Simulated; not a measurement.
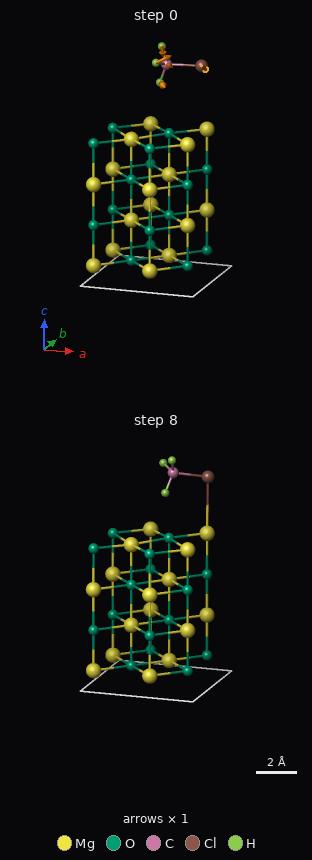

The structure of a slab of composition Mg₁₆H₃CClO₁₆ (cut from the Fm-3m phase) before (top) and after (bottom) a constrained relaxation, at one scale. The orange arrows give the displacements, at their true length.

A ball-and-stick model of the cell of the calculation, outlined in the plane, without the vacuum (origin shifted), seen slightly off an axis.

Case: 1 CH3Cl a cell, flat, over a bridge Mg-O site. The slab is the (1 0 0) face of MgO with CH3Cl on it. 16 atoms are held fixed.

All numbers below come from an electronic-structure code, DFT PBE+D3(BJ), scalar-relativistic, plane waves, PAW.

Input file:
```yaml
crystal:
  lattice:
    - [5.9506164706, 0.0, 0.0]
    - [0.0, 5.9506164706, 0.0]
    - [0.0, 0.0, 26.0276818879]
  atoms:
    - { symbol: Mg, position: [0.25, 0.25, 0.3073650598] }
    - { symbol: Mg, position: [0.25, 0.75, 0.3073650598] }
    - { symbol: Mg, position: [0.75, 0.25, 0.3073650598] }
    - { symbol: Mg, position: [0.75, 0.75, 0.3073650598] }
    - { symbol: O, position: [0.5, 0.5, 0.3073650598] }
    - { symbol: O, position: [0.5, 0.0, 0.3073650598] }
    - { symbol: O, position: [0.0, 0.5, 0.3073650598] }
    - { symbol: O, position: [0.0, 0.0, 0.3073650598] }
    - { symbol: Mg, position: [0.5, 0.5, 0.3881967159] }
    - { symbol: Mg, position: [0.5, 0.0, 0.3881967159] }
    - { symbol: Mg, position: [0.0, 0.5, 0.3881967159] }
    - { symbol: Mg, position: [0.0, 0.0, 0.3881967159] }
    - { symbol: O, position: [0.75, 0.75, 0.3881967159] }
    - { symbol: O, position: [0.75, 0.25, 0.3881967159] }
    - { symbol: O, position: [0.25, 0.75, 0.3881967159] }
    - { symbol: O, position: [0.25, 0.25, 0.3881967159] }
    - { symbol: Mg, position: [0.75, 0.75, 0.4693685752] }
    - { symbol: Mg, position: [0.75, 0.25, 0.4693685752] }
    - { symbol: Mg, position: [0.25, 0.75, 0.4693685752] }
    - { symbol: Mg, position: [0.25, 0.25, 0.4693685752] }
    - { symbol: O, position: [0.0, 0.0, 0.4691439965] }
    - { symbol: O, position: [0.0, 0.5, 0.4691439965] }
    - { symbol: O, position: [0.5, 0.0, 0.4691439965] }
    - { symbol: O, position: [0.5, 0.5, 0.4691439965] }
    - { symbol: Mg, position: [0.0, 0.0, 0.5496827177] }
    - { symbol: Mg, position: [0.0, 0.5, 0.5496827177] }
    - { symbol: Mg, position: [0.5, 0.0, 0.5496827177] }
    - { symbol: Mg, position: [0.5, 0.5, 0.5496827177] }
    - { symbol: O, position: [0.25, 0.25, 0.5516165785] }
    - { symbol: O, position: [0.25, 0.75, 0.5516165785] }
    - { symbol: O, position: [0.75, 0.25, 0.5516165785] }
    - { symbol: O, position: [0.75, 0.75, 0.5516165785] }
    - { symbol: C, position: [0.691937118, 0.8511598641, 0.6820776782] }
    - { symbol: Cl, position: [0.9867071213, 0.9000564156, 0.6820776782] }
    - { symbol: H, position: [0.6578906836, 0.6767382247, 0.6949562742] }
    - { symbol: H, position: [0.6090275354, 0.9712446258, 0.7086071249] }
    - { symbol: H, position: [0.625, 0.875, 0.6426734775] }
basis:
  ecutwfc: 420
kpoints:
  mp_grid: { grid: [3, 3, 1] }
hamiltonian:
  xc: pbe
  dispersion: d3bj
scf:
  occupations: { method: gaussian, width: 0.05 }
output:
  forces: true
  eigenvalues: true
relax:
  adjacent_minimum: "off"
  f_tol: 0.04
  max_steps: 100
  constraints: [{ sites: [0, 1, 2, 3, 4, 5, 6, 7, 8, 9, 10, 11, 12, 13, 14, 15] }]
efield:
  axis: 3
  dipole_correction: true
  ramp_width: 0.04
```

Run as
```bash
dft run input.yaml --threads 4 --pin off --max-ram 10240MiB --backend cpu --events-out ev --progress --plain --runs-dir out
```

**Describe what moved and what it gained.**

The largest move is that of H35, 0.89 Å at 69° to the normal (+c side). By element the largest moves are H 0.89 Å, Cl 0.88 Å, C 0.38 Å, Mg 0.05 Å, O 0.02 Å. The lattice vectors keep their values. Near-neighbour distances that change, for instance: Mg25–Cl34 3.498 → 2.901 Å, O21–Mg25 2.096 → 2.137 Å, C33–Cl34 1.778 → 1.799 Å, Mg17–O32 2.141 → 2.157 Å. New near contacts form, among them: Mg25–Cl34 (3.50 → 2.90 Å). Among the angles between lasting bonds that change: Cl34–C33–H37 109.5° → 106.2°, H35–C33–H37 109.5° → 111.8°, O29–Mg25–O32 177.3° → 179.6°. After 7 accepted moves (8 points after the start) the energy has fallen by 0.129 eV per cell of the calculation. The largest force component left free by the constraints goes from 0.86 to 0.011 eV/Å. 1 step only repeated the SCF at the same geometry.

Limits of the set-up: the periodic images lie only 6.0 Å apart, so the values are limited by the cell's size.

Time and hardware: the PBE+D3(BJ) relaxation behind this (37 atoms in its input) took 4.4 min (wall time) on 4 threads of Arm Neoverse V1, with a peak memory of 3 GiB. The host was shared with other jobs. The program was a development build.
